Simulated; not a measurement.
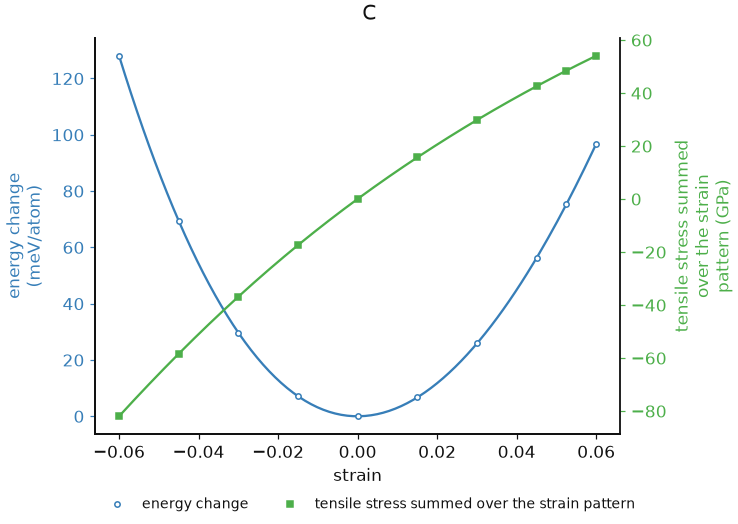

The figure shows the energy change and tensile stress summed over the strain pattern against strain for C, space group Fmmm (No. 69).

The given structure:
```xyz
4
Lattice="1.2328 -2.1341 0.0000 1.2328 2.1341 0.0000 0.0000 0.0000 6.7990" Properties=species:S:1:pos:R:3 pbc="T T T"
C     1.2328    1.7786    5.0992
C     1.2328   -0.3556    1.6997
C     1.2328   -1.7786    1.6997
C     1.2328    0.3556    5.0992
```

Computed with an electronic-structure code: homogeneous strain of a crystal along one Voigt pattern with engineering shear, fractional coordinates fixed, by plane-wave density functional theory with PAW datasets, free energies less that of the undisturbed cell; scalar-relativistic. Level: PBE with D3(BJ), no spin polarisation.

- wave cutoff: 420 eV
- k mesh: 22×22×8
- occupations: Gaussian
- smearing width: 0.15 eV
- k shift: (0, 0, 0) (mesh steps)
- start: relaxed
- strain pattern: (0, 1, 0, 0, 0, 0) (xx yy zz yz xz xy with engineering shear)

Q: Does the undistorted structure sit at the bottom of the curve?

A: Yes: the energy rises on both sides of the starting structure, which is therefore a minimum along this path.

Q: Read off the course of the tensile stress summed over the strain pattern.

A: It rises from −82 GPa at strain −0.0600 to 54 GPa at 0.0600, and changes sign near 0.000.

Q: Which elastic constant follows from the slope of the stress, and how large is it?

A: The slope of stress against strain at the start, which at zero pressure is the clamped-ion constant C22, is 1100 GPa.

Q: What does the calculation give for the second derivative of tensile stress?

A: −7770 GPa.

Run times: 10 of the runs behind this (PBE+D3(BJ) single point; inputs of 4 atoms) took 5.5 to 8.5 s of wall time each (median 8.1 s), on one thread of AMD EPYC 9R45 (Zen 5). Launch command: `dft run input.yaml --threads 1 --pin off --max-ram 2560MiB --backend cpu --events-out ev --progress --plain --runs-dir out`. The hosts were shared, and the program was a development build.
